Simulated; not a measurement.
Input

```
crystal:
  lattice:
    - [0.0, 2.72185119, 2.72185119]
    - [2.72185119, 0.0, 2.72185119]
    - [2.72185119, 2.72185119, 0.0]
  atoms:
    - { symbol: Si, position: [0.75, 0.75, 0.75] }
    - { symbol: Si, position: [0.5, 0.5, 0.5] }
basis:
  ecutwfc: 420
kpoints:
  mp_grid: { grid: [8, 8, 8] }
hamiltonian:
  xc: pbe
scf:
  occupations: { method: gaussian, width: 0.02 }
output:
  forces: true
  stress: true
  eigenvalues: true
  write_density: true
  write_potential: true
  elf: true
  volumetric_format: npy
relax:
  adjacent_minimum: "off"
  f_tol: 0.005
  max_steps: 80
  cell: { stress_tol: 0.05 }
```

Launched as:

```sh
dft run input.yaml --threads 4 --pin off --max-ram 10240MiB --backend cpu --events-out ev --progress --plain --runs-dir out
```

Below, planes, directions and counts refer to the conventional cell (a = 5.47 Å, b = 5.47 Å, c = 5.47 Å, α = 90.00°, β = 90.00°, γ = 90.00°).

The fields are those of the relaxed geometry.

Space group Fd-3m; a cell that goes back to a database of computed crystals (as listed there, or changed since), not necessarily the ambient phase.

Method: DFT PBE, scalar-relativistic, plane waves, PAW.

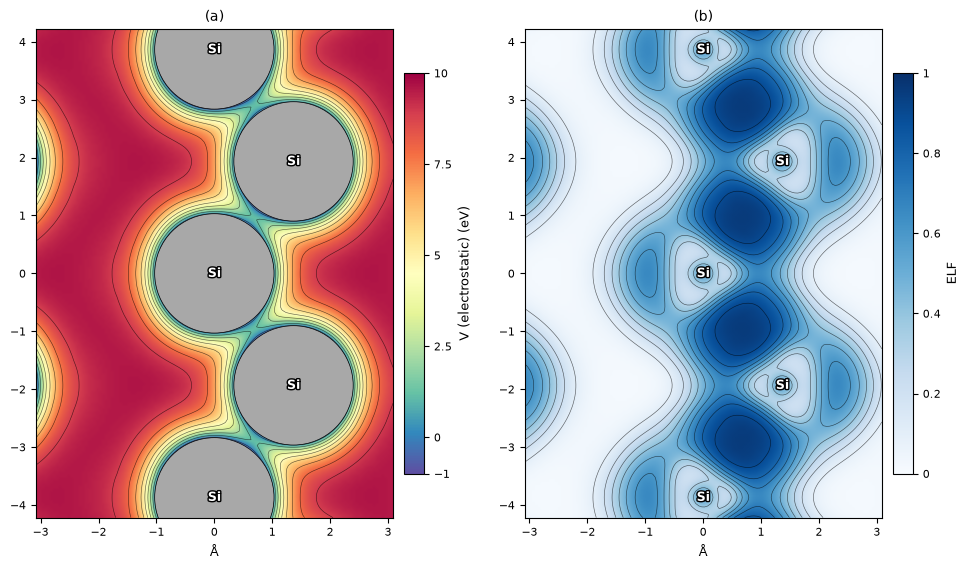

Si. (a) electrostatic potential energy of an electron; (b) ELF on the (101) plane of the conventional cell. Grey discs cover the atomic cores in the potential map.

Core electrons are frozen (PAW), and the valence fields are smoothed inside the atomic spheres.

**Describe what can be read from this map.**

The section cuts through Si sites. Si–Si (2.37 Å): the ELF peaks at about 0.95 between the atoms, as expected for localised, covalent bonding. Outside the cores the potential energy rises away from the atoms and is highest about 2.4 Å from the nearest atoms; its zero is arbitrary.

**Metal or insulator at this level of theory?**

It is gapped, with a Kohn–Sham gap of 0.65 eV on the k-point mesh, an upper bound to the gap of this method.

Cost: the PBE cell relaxation behind this (2 atoms in its input) took 1.2 s on 4 threads of Arm Neoverse V1, with a peak memory of 0.29 GiB. The host was shared, and the program was a development build.
